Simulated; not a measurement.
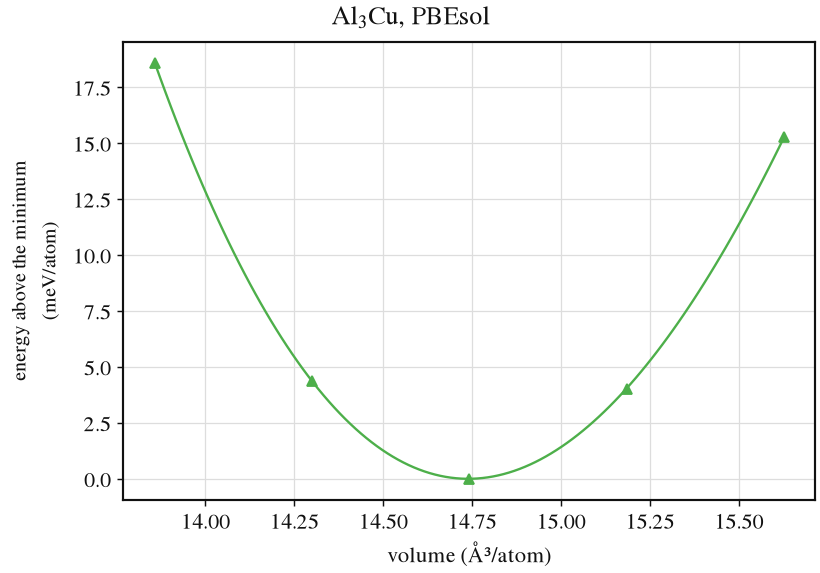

The plot gives the computed energy above the minimum against volume for Al₃Cu, space group Pm-3m (No. 221).

Structure:
```
Al Cu
1.0
     3.89235    0.00000    0.00000
     0.00000    3.89235    0.00000
     0.00000    0.00000    3.89235
Al Cu
3 1
Cartesian
  0.0000 1.9462 1.9462
  1.9462 0.0000 1.9462
  1.9462 1.9462 0.0000
  0.0000 0.0000 0.0000
```

Calculation: third-order Birch-Murnaghan fit to density functional energies at scaled volumes of the given relaxed cell, shape and atoms relaxed at each volume (as far as symmetry leaves them free); energies count from the fitted minimum; plane waves with PAW datasets, Γ-centred k mesh. Level: PBEsol, no spin polarisation.

- wave cutoff: 420 eV
- k mesh: 12×12×12
- occupations: Gaussian
- smearing width: 0.1 eV

From this curve and the settings, what does the calculation give for the pressure at the same points?

The pressure falls from 7.13 GPa at volume 13.858 Å³/atom to −5.21 GPa at 15.627 Å³/atom, and changes sign near 14.74 Å³/atom.

```json
{"volume (Å³/atom)": "13.858", "pressure (GPa)": "7.13"}
{"volume (Å³/atom)": "14.300", "pressure (GPa)": "3.27"}
{"volume (Å³/atom)": "14.743", "pressure (GPa)": "-0.02"}
{"volume (Å³/atom)": "15.185", "pressure (GPa)": "-2.82"}
{"volume (Å³/atom)": "15.627", "pressure (GPa)": "-5.21"}
```

Wall-clock times with 4 atoms in the input, where recorded: PBEsol single point (4 runs), 2.3 to 3.1 s each on one thread of Intel Xeon 6975P-C (Granite Rapids); PBEsol cell relaxation, 8.3 s on one thread of AMD EPYC 9R45 (Zen 5). Each time covers all that its run computed. The hosts were shared, and the program was a development build.
